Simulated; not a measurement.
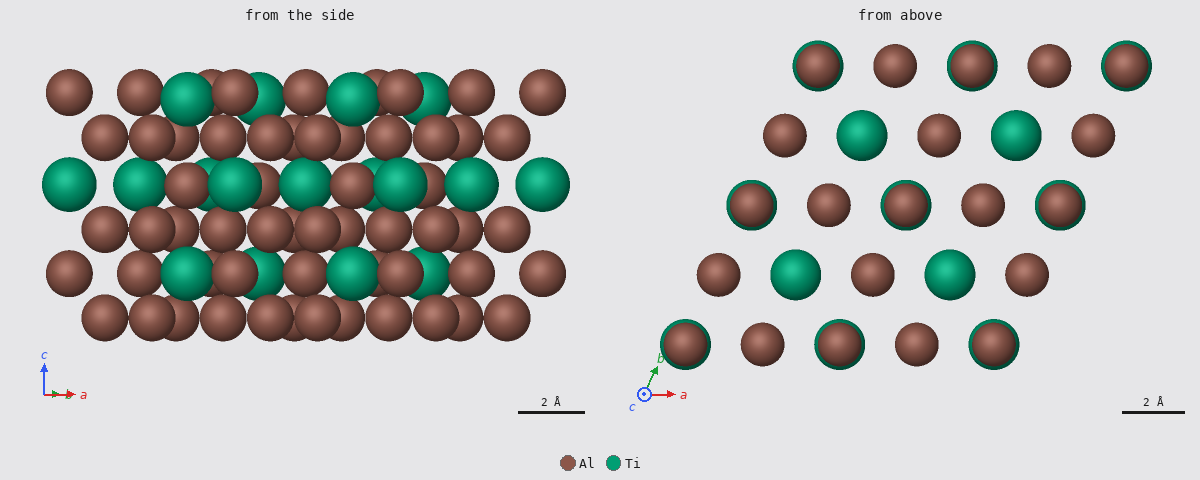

A spheres-only picture of a periodic slab, seen from the side and from above. The surface normal points up in side views; the vacuum is left out. 2×2 cells are drawn in the plane, with atoms at the edges repeated.

The cell holds 3 Ti, 9 Al. The slab was cut from bulk TiAl3 (I4/mmm).

What is exposed at the top and at the bottom?

Answer. The top face ends in Al and Ti, the bottom face in Al. The faces differ, so the slab can carry a dipole.

What is its extent along the surface normal?

Answer. About 7 Å from the lowest to the highest atom.

Name the atomic layers in order from the top face down.

Answer. Six planes: TiAl / Al / TiAl / Al / TiAl / Al.

Which lattice plane is parallel to the surface?

Answer. (1 1 0).

The numbers come from DFT PBE+D3(BJ), scalar-relativistic, plane waves, PAW, using plane waves up to 420 eV, the zone sampled with 7×7×1 points, Gaussian smearing of 0.1 eV, no spin polarisation.

State the work functions.

Answer. 4.15 eV at the top and 4.13 eV at the bottom.

The cell started as a structure based on an entry of the Materials Project, from which, or from its relaxed cell, a slab was cut. The atoms were relaxed in a fixed cell with the program, DFT PBE+D3(BJ), scalar-relativistic, plane waves, PAW, but for six held in place.

Some atoms or directions were held in place while the rest relaxed, and force components of up to 0.8 eV/Å remain.

Time and hardware: a run of the PBE+D3(BJ) relaxation behind this (12 atoms in its input) took 1.7 min on 2 threads of Intel Xeon at 2.7 GHz, with a peak memory of 0.86 GiB. Command: `dft run input.yaml --threads 2 --pin off --max-ram 5120MiB --backend cpu --events-out ev --progress --plain --runs-dir out`. The host was shared with other jobs. The program was a development build.
